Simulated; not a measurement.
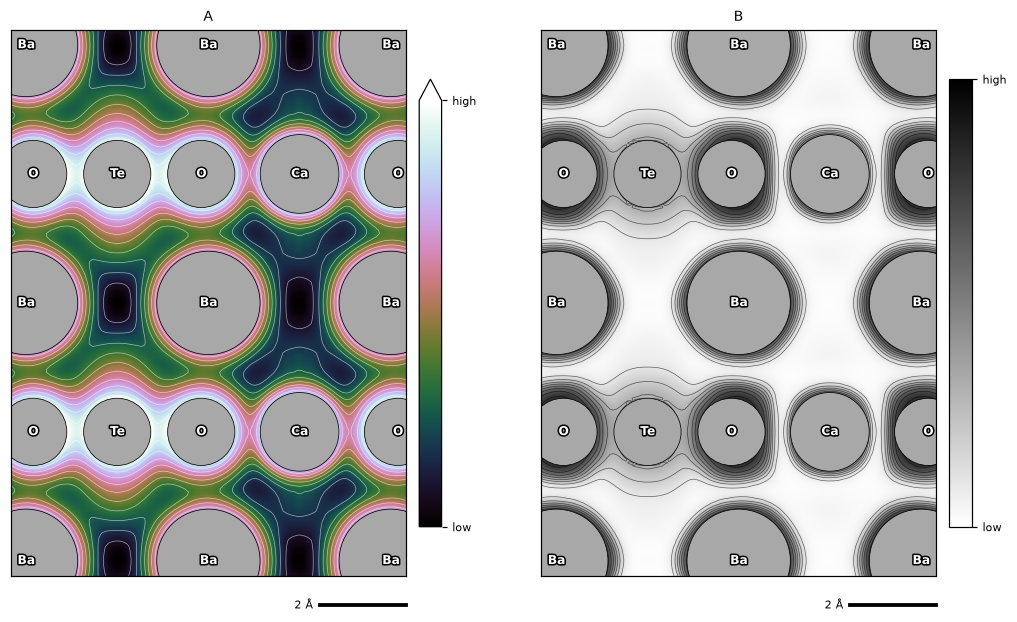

Ba$_{2}$CaTeO$_{6}$: 2 fields on the (101) plane of the conventional cell, with unlabelled colour scales. Grey discs cover the atomic cores.

Space group Fm-3m; started from the database_225 prototype, which need not be the ambient phase.

The calculation used DFT PBE, scalar-relativistic, plane waves, PAW.

```xyz
40
Lattice="8.4874 0.0000 0.0000 0.0000 8.4874 0.0000 0.0000 0.0000 8.4874" Properties=species:S:1:pos:R:3 pbc="T T T"
Ba    2.1219    2.1219    2.1219
Ba    6.3656    6.3656    2.1219
Ba    6.3656    2.1219    6.3656
Ba    2.1219    6.3656    6.3656
Ba    6.3656    2.1219    2.1219
Ba    2.1219    6.3656    2.1219
Ba    2.1219    2.1219    6.3656
Ba    6.3656    6.3656    6.3656
Ca    0.0000    0.0000    0.0000
Ca    4.2437    4.2437    0.0000
Ca    4.2437    0.0000    4.2437
Ca    0.0000    4.2437    4.2437
Te    4.2437    0.0000    0.0000
Te    0.0000    4.2437    0.0000
Te    0.0000    0.0000    4.2437
Te    4.2437    4.2437    4.2437
O     2.2886    0.0000    0.0000
O     6.5323    4.2437    0.0000
O     6.5323    0.0000    4.2437
O     2.2886    4.2437    4.2437
O     0.0000    2.2886    0.0000
O     4.2437    6.5323    0.0000
O     4.2437    2.2886    4.2437
O     0.0000    6.5323    4.2437
O     6.1988    0.0000    0.0000
O     1.9551    4.2437    0.0000
O     1.9551    0.0000    4.2437
O     6.1988    4.2437    4.2437
O     4.2437    1.9551    0.0000
O     0.0000    6.1988    0.0000
O     0.0000    1.9551    4.2437
O     4.2437    6.1988    4.2437
O     0.0000    0.0000    2.2886
O     4.2437    4.2437    2.2886
O     4.2437    0.0000    6.5323
O     0.0000    4.2437    6.5323
O     4.2437    0.0000    1.9551
O     0.0000    4.2437    1.9551
O     0.0000    0.0000    6.1988
O     4.2437    4.2437    6.1988
```

The panels show electron localisation function and valence pseudo-density in some order. Assign them.

Panel A: valence pseudo-density. Panel B: electron localisation function. From the grid: Te–O (1.96 Å): the density is about 0.91 e/Å³ at the midpoint; the ELF peaks at about 0.75 in the valence shell of O, 0.6 Å from its nucleus, and is about 0.45 at the midpoint. Ca–O (2.29 Å): the density is about 0.29 e/Å³ at the midpoint; the ELF is about 0.10 at the midpoint: a closed-shell, largely ionic contact.

Cost: the PBE cell relaxation behind this (10 atoms in its input) took 36 s on one thread of Arm Neoverse V2, with a peak memory of 0.5 GiB. Command: `dft run input.yaml --threads 1 --pin off --max-ram 2560MiB --backend cpu --events-out ev --progress --plain --runs-dir out`. The host was shared, and the program was a development build.
